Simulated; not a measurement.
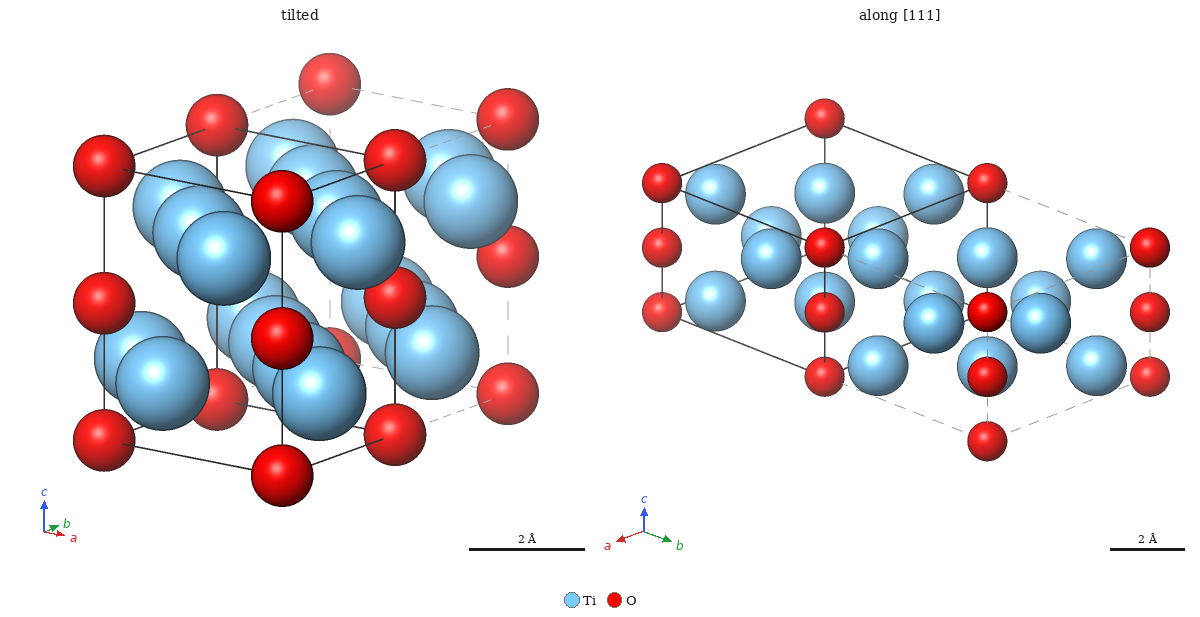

A spheres-only rendering, viewed slightly off an axis and along [111]. A block of 1×2×1 cells is shown, with one conventional unit cell in solid outline. Cell: a = 5.128 Å, b = 5.128 Å, c = 4.854 Å, α = 90.00°, β = 90.00°, γ = 120.00°.

Caption:

The material is Ti3O. It takes space group P6_3/mcm (No. 193) on a primitive hexagonal lattice. Cell content 6 Ti, 2 O; Z = 2.

The structure comes from a structure listed in the Materials Project. What is shown is the relaxed result from DFT r2SCAN, scalar-relativistic, plane waves, PAW.

Cost: the r2SCAN cell relaxation behind this (8 atoms in its input) needed 3 min (wall time) on one thread of Intel Xeon 6975P-C (Granite Rapids), with a peak memory of 0.97 GiB. The host was shared, and the program was a development build.
